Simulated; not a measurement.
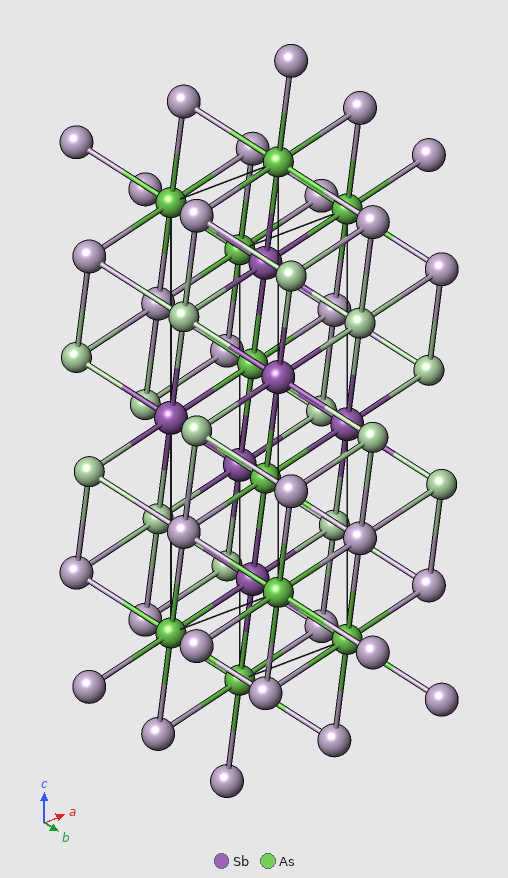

View from a general direction, drawn as a ball-and-stick model. The edges of the conventional unit cell are marked. The bonded neighbours beyond the faces are included, in fainter colours.

Cell parameters: a = 4.012 Å, b = 4.012 Å, c = 10.151 Å, α = 90.00°, β = 90.00°, γ = 120.00°.

Which compound is drawn?

SbAs. The cell holds 3 Sb, 3 As, counting shared atoms by their share.

Lattice type?

Rhombohedral (trigonal R) lattice; the crystal system is trigonal.

State the space group and its number.

R-3m (No. 166), with Sb on 3b and As on 3a.

What lies around As?

Six Sb in an octahedral arrangement at about 2.9 Å.

How many neighbours does Sb have, and of what kind?

Each Sb has six As in an octahedral arrangement at about 2.9 Å.

Describe the connectivity.

The bonds build a three-dimensional framework.

The structure comes from a structure as deposited in the Crystallography Open Database. The cell was then strained or its atoms displaced on purpose. It was run through an electronic-structure code as a DFT input.

At this level of theory the cell isn't at rest (compressed, at 4 GPa), so its distances can differ from those at equilibrium, the more so the softer the solid.

The PBE single point behind this (2 atoms in its input) took 6.9 s of wall time on one thread (processor not recorded). Command: `dft run input.yaml --threads 1 --pin off --max-ram 1331MiB --backend cpu --events-out ev --progress --plain --runs-dir out`. The program was a development build.
